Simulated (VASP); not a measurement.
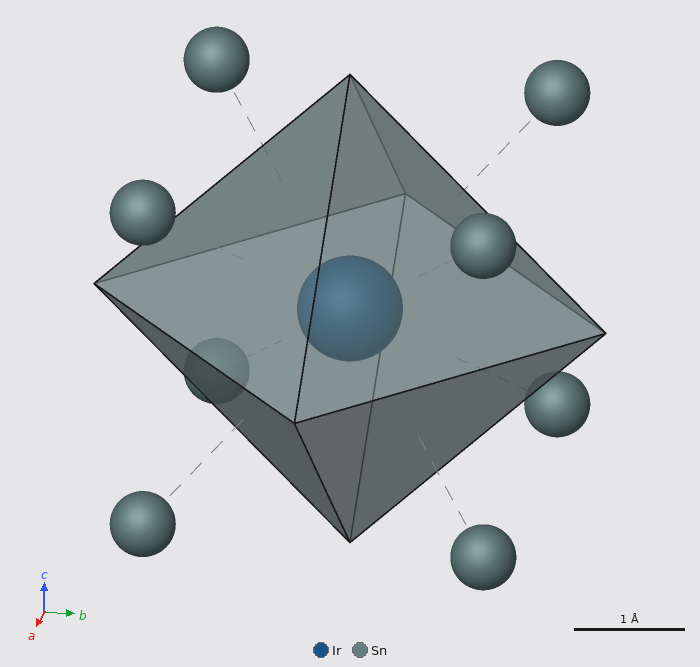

Voronoi cell (the region closer to this atom than to any other), computed from the atomic positions without radii. Central atom: Ir (4a) in Sn2Ir; faces take the colour of the neighbour behind them. Source: the end point of a relaxation with VASP Kohn-Sham DFT of a periodic cell, PBEsol, VASP PAW PBE potentials, recommended (VASP 6.6.1).

Sn2Ir, space group Fm-3m (No. 225), a = 6.347 Å, b = 6.347 Å, c = 6.347 Å, α = 90.00°, β = 90.00°, γ = 90.00°

```csv
site,Wyckoff,x,y,z
Ir,4a,0.0000,0.0000,0.0000
Sn,8c,0.2500,0.2500,0.7500
```

> What is the volume of this Voronoi cell?

18.0 Å³, against a mean of 21.3 Å³ per atom in this structure.

> Tabulate the neighbours by distance and solid angle.

| neighbour | faces | distance (Å) | solid angle (% of sphere) |
| --- | --- | --- | --- |
| Sn | 8 | 2.75 | 100.0 |

The PBEsol cell relaxation behind this (3 atoms in its input) took 62 s (wall time) on one MPI rank of Intel Xeon Platinum 8259CL (Skylake/Cascade Lake). Command: `mpirun -np 1 vasp_std > vasp.out`. The host was shared with other jobs.
